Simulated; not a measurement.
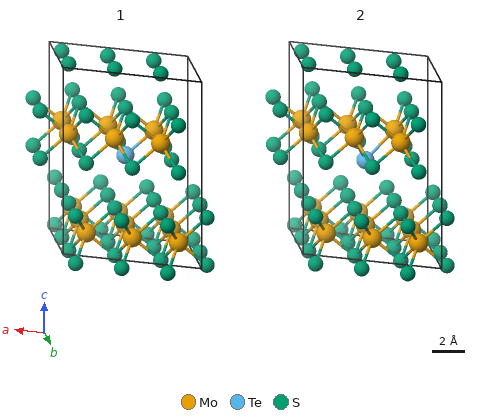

Two geometries of a defect cell of composition TeMo12S23, drawn at one scale. One is the start of a relaxation, the other its converged end. A ball-and-stick model of the cell of the calculation (origin shifted), seen from a free direction.

Method: DFT, PBE, plane-wave PAW, default files, scalar-relativistic. Settings: plane-wave cutoff 420 eV; k-point mesh 3 × 4 × 2; occupations fermi dirac; smearing width 0.01 eV; no spin polarisation; atoms relaxed in a fixed cell; force threshold 0.03 eV/Å; at most 40 steps.

Which one is relaxed?

Structure 2 is the relaxed one. After 5 accepted moves (6 points after the start) the energy has fallen by 1.635 eV per cell of the calculation. Largest force component: 8.9 eV/Å at the start, 0.0022 eV/Å at the end. The line search rejected the trial step at point 2 of the run, counted from 0. The atom that moves furthest is the Te atom (0.32 Å along −c). Largest moves by element: Te 0.32 Å, Mo 0.07 Å, S 0.07 Å. The cell doesn't change. Near-neighbour distances that change, for instance: S–Te 3.130 → 3.451 Å, Mo–Te 2.408 → 2.694 Å, Mo–S 2.408 → 2.399 Å. Bond angles that change, for instance: Mo–Te–Mo 82.3° → 73.5°, Te–Mo–S 82.3° → 77.4°, Te–Mo–S 82.3° → 78.0°.

Limits of the set-up: the periodic images lie only 6.3 Å apart, so the values are limited by the cell's size.

Time and hardware: the run behind this (36 atoms in its input) needed 8.5 min of wall time on 4 threads of Arm Neoverse V1, with a peak memory of 3.5 GiB. Launch command: `dft run input.yaml --threads 4 --pin off --max-ram 8192MiB --backend cpu --events-out ev --progress --plain --runs-dir out`. The host was shared, so the time is rough. The program was a development build.
